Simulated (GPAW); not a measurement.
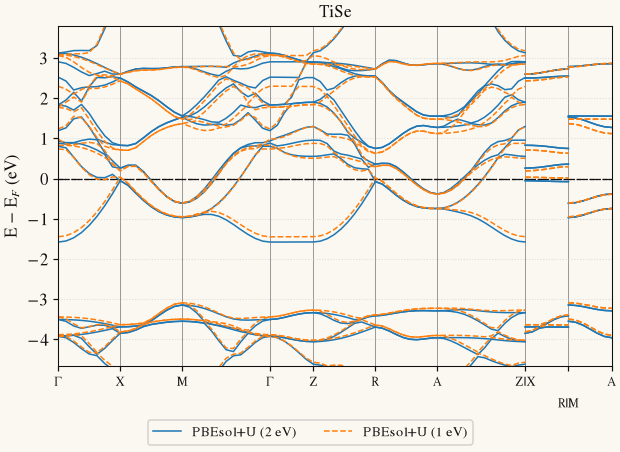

Band structures of TiSe, space group P4/nmm (No. 129), 4 atoms in the cell (a = 4.178 Å, c = 5.984 Å (tetragonal axes)), by two methods on the same cell. Each is counted from its own Fermi level.

What changes from one method to the other?

Answer. Both give a metal. Levels within 1 eV of the Fermi level in either run differ by 0.05 eV on average and by 0.14 eV at most (between Γ and X).

Settings. PBEsol+U (2 eV): Ti d U = 2 eV, PAW data sets generated in the run's folder for this functional, no spin polarisation, no spin-orbit coupling, 6×6×4 k mesh, 600 eV cutoff, Fermi-Dirac smearing of 0.05 eV (GPAW). PBEsol+U (1 eV): Ti d U = 1 eV, PAW data sets generated in the run's folder for this functional, no spin polarisation, no spin-orbit coupling, 6×6×4 k mesh, 600 eV cutoff, Fermi-Dirac smearing of 0.05 eV (GPAW 26.7.0).

Bands are joined in order of energy. U without spin polarisation on a metal has little footing. Spin-orbit coupling is left out, which matters for Se. The k mesh is thin for a metal, so its Fermi level is uncertain. The cell comes from a database of computed structures, and whether it is the stable form of this composition wasn't checked.

Run times: of two timed runs behind this (PBEsol+U band structure; inputs of 4 atoms), the shorter took 3.8 min of wall time and the longer 3.9 min, on one thread of Arm Neoverse V1. The hosts were shared with other jobs.
